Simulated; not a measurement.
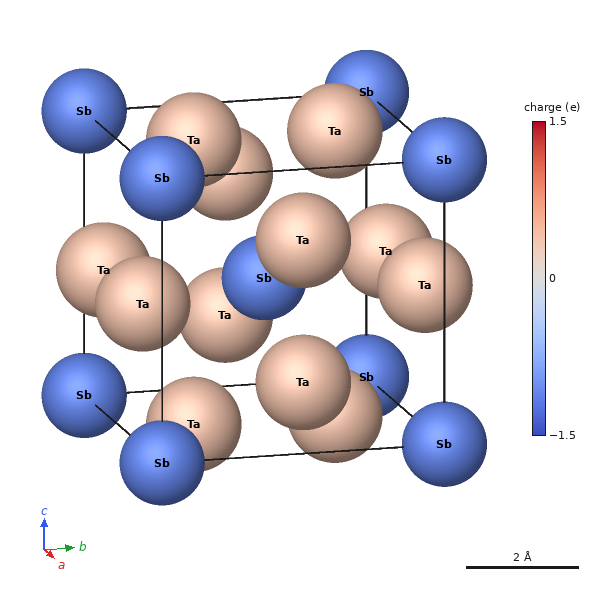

Drawn in the spheres-only manner and seen slightly off an axis. The frame is the simulation cell; atoms at its boundary are shown with their periodic copies. The atoms of this Ta$_{3}$Sb cell are coloured by their Bader charge.

Electronic-structure method: DFT, PAW plane waves, r2SCAN. Parameters: 500 eV cutoff, k-mesh 5×5×5, Gaussian smearing of 0.05 eV, no spin polarisation.

Describe the charge distribution among the elements.

Answer. Most positive: Ta; most negative: Sb. Charges: about Ta +0.4 e; Sb -1.1 e.

The model was built from a structure as deposited in the Crystallography Open Database, scaled to 100.6 % of the listed volume. The picture shows the end point of a geometry optimisation with the program, DFT, PAW plane waves, r2SCAN.

Timing: the run behind this (8 atoms in its input) took 53 s of wall time on 2 threads of Arm Neoverse V2, with a peak memory of 0.75 GiB. The host was shared, and the program was a development build.
